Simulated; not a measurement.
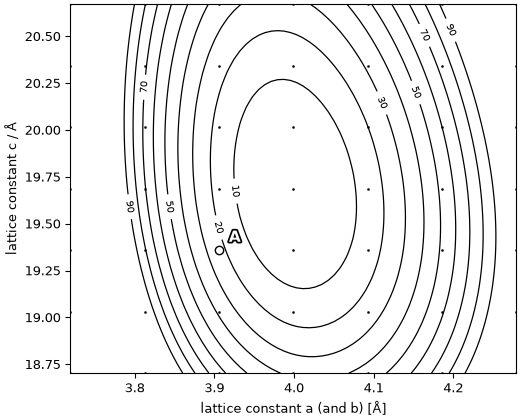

InGaP₂ (R3m, No. 160; 4 atoms in the cell). 
- The energy is mapped over the lattice constants a and c of the conventional cell.
- Coordinates scanned: (1) lattice constant a (and b); (2) lattice constant c.
- Nothing is relaxed (fractional coordinates fixed).
- Grid: 7 × 7 points.
- Energies: meV/atom, counted from the lowest grid point.
- The band gap closes in part of the range.
- Level of theory: DFT PBEsol, scalar-relativistic, plane waves, PAW. Settings: cutoff 420 eV, k-mesh 9×9×9, gaussian smearing 0.05 eV, no spin polarisation.

In the figure: contour lines labelled in meV/atom (none above 90), dots at the grid points, the point A. Between grid points the surface is interpolated.

Question: Which way does the force act at A, and how strong is it?

Answer: A, at lattice constant a (and b) = 3.906 Å, lattice constant c = 19.359 Å, is not a stationary point. The computed force is 400 meV/atom for each Å towards larger values of lattice constant a (and b) and 33 meV/atom for each Å towards larger values of lattice constant c.

PAW datasets: the set soft_1.

The run behind this (4 atoms in its input) took 5.3 min on one thread of AMD EPYC 9R45 (Zen 5). Launch command: `dft run input.yaml --threads 1 --pin off --max-ram 2048MiB --backend cpu --events-out ev --progress --plain --runs-dir out`. The host was shared, so the time is rough. The program was a development build.
